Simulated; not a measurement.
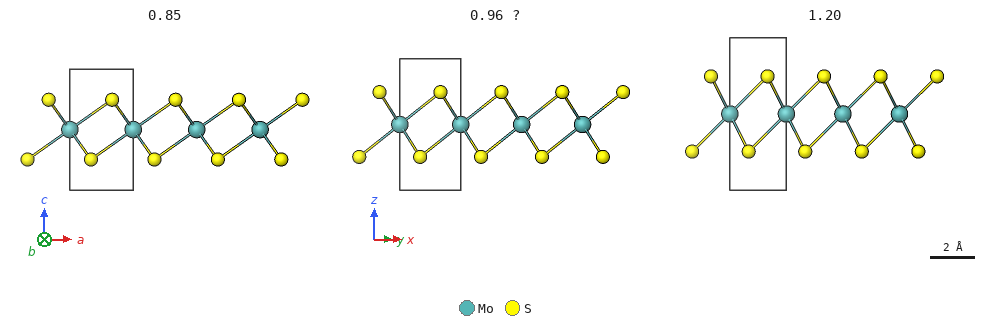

A scan of a crystal of MoS2 (P-3m1): the ratio of the cell's length along z to its lengths across, counted as 1 for the reference, is changed at fixed volume (a c/a path), with the atoms kept at their fractional coordinates. x, y and z are the Cartesian axes of the input. Style: ball-and-stick. Shown: the cell of the calculation, repeated 3 × 2 × 1 with one cell outlined, along the b axis.

Method: DFT r2SCAN, scalar-relativistic, plane waves, PAW. Settings: plane-wave cutoff 500 eV; k-point mesh 18 × 18 × 8; occupations gaussian; smearing width 0.15 eV; no spin polarisation. Energies (free energies at the smearing named) are counted from the relaxed crystal.

```tsv
axial ratio over its reference value	E − E(ref) (meV/atom)
0.85	79.2
0.92	21.3
0.96	?
1.00	0.0
1.10	29.4
1.20	122.0
```

### One row is withheld. What is its energy?

A straight line between the two neighbours gives 10.7 meV/atom. A cubic through the four nearest rows (0.85, 0.92, 1.00, 1.10) gives, with Lagrange weights, (−0.0853)(79.2) + (0.6111)(21.3) + (0.5133)(0.0) + (−0.0391)(29.4) = 5.1 meV/atom. The calculation gives 5.1 meV/atom, so the cubic is right to the digits shown and the straight line 5.6 meV/atom too high, as the curve bends upwards here.

The whole profile:

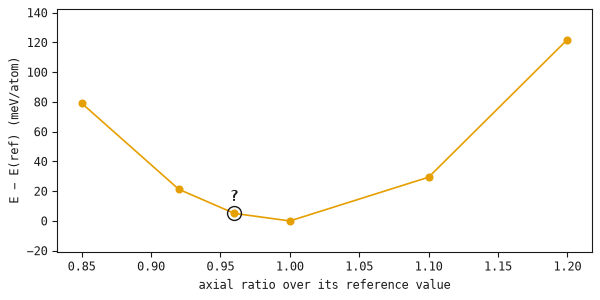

Limits of the set-up: without a dispersion correction the spacing of layers or molecules that only dispersion holds together is unreliable.

Cost: 6 of the runs behind this (r2SCAN single point; inputs of 3 atoms) took 51 to 71 s of wall time each (median 57 s), on one thread of Intel Xeon at 2.5 GHz (Skylake/Cascade Lake). Launch command: `dft run input.yaml --threads 1 --pin off --max-ram 2560MiB --backend cpu --events-out ev --progress --plain --runs-dir out`. The hosts were shared, and the program was a development build.
